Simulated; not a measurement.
## Electronic structure of LiB$_{8}$N$_{8}$ (cell with a defect) in real space

```xyz
17
Lattice="-5.0244 0.0000 0.0000 2.5122 -4.3512 0.0000 0.0000 0.0000 8.3432" Properties=species:S:1:pos:R:3 pbc="T T T"
B    -1.2602   -0.7276    2.4727
B     0.0000   -2.9008    2.4731
B    -3.7641   -0.7276    2.4727
B    -2.5122   -2.8960    2.4727
B     0.0000   -1.4552    5.8704
B     1.2519   -3.6236    5.8704
B    -2.5122   -1.4504    5.8701
B    -1.2520   -3.6236    5.8704
N    -1.2555   -0.7249    5.8875
N     0.0000   -2.9008    5.8231
N    -3.7688   -0.7249    5.8875
N    -2.5122   -2.9015    5.8875
N     0.0000   -1.4497    2.4556
N     1.2567   -3.6264    2.4556
N    -2.5122   -1.4504    2.5201
N    -1.2567   -3.6264    2.4556
Li    0.0000    0.0000    0.0000
```

The program warned that a starting moment wasn't kept; spin-polarised.

Computed with DFT PBE, scalar-relativistic, plane waves, PAW.

The density is the valence pseudo-density of a PAW calculation; it isn't the true density close to the nuclei.

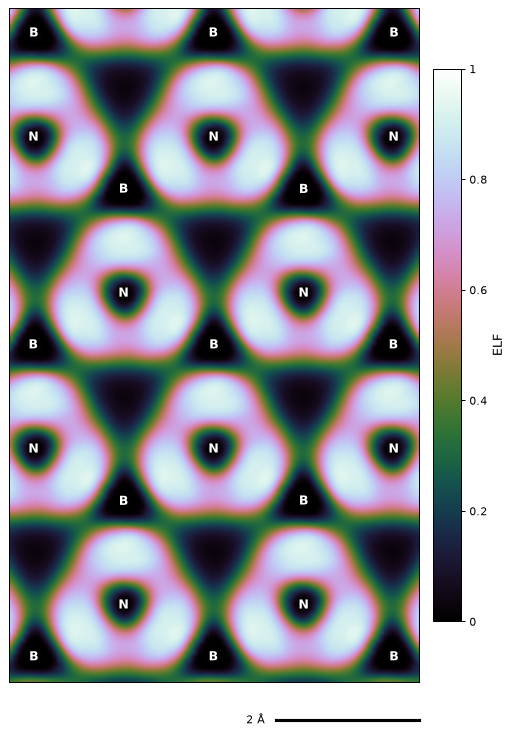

Figure 1. Electron localisation function on the (001) plane of the calculation cell.

Q: What do the fields say about this system?

A:
- The section cuts through B and N sites.
- B–N (1.45 Å): the ELF peaks at about 0.95 between the atoms.

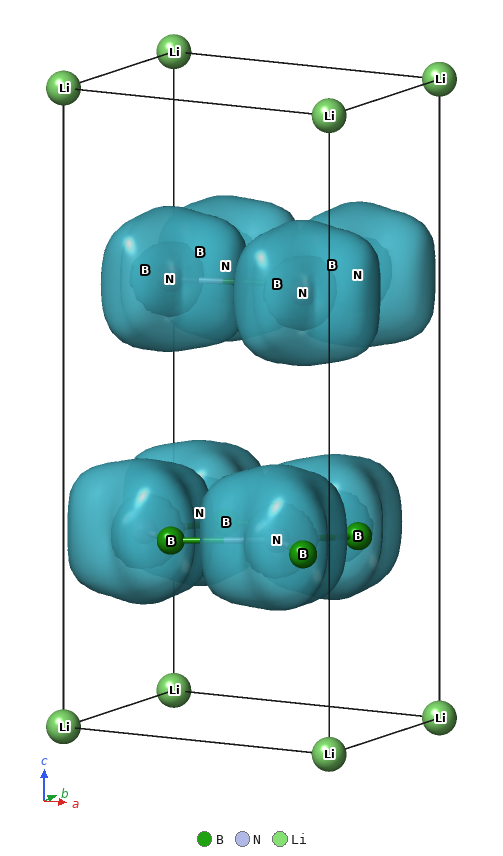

Figure 2. Isosurface of the ELF at 0.7 (cyan), seen at an oblique angle. Core shells and regions of very low density are left out. Sticks mark near contacts.

Q: What do the ELF domains correspond to?

A: At this value the surface marks out eight regions on N in which the atom's valence shell and bonds are merged, counted in one cell of 17 atoms. Any copies at cell faces, edges or corners count once. Profiles from the grid: Li–N (2.85 Å): the ELF is about 0.20 at the midpoint; no shared electron pair shows on this line.

Q: Does the calculation give a band gap?

A: It has no gap at the Fermi level at this level of theory.

The PBE relaxation behind this (17 atoms in its input) took 48 s of wall time on 4 threads of Arm Neoverse V2, with a peak memory of 0.67 GiB. Launch command: `dft run input.yaml --threads 4 --pin off --max-ram 8192MiB --backend cpu --events-out ev --progress --plain --runs-dir out`. The host was shared, and the program was a development build.
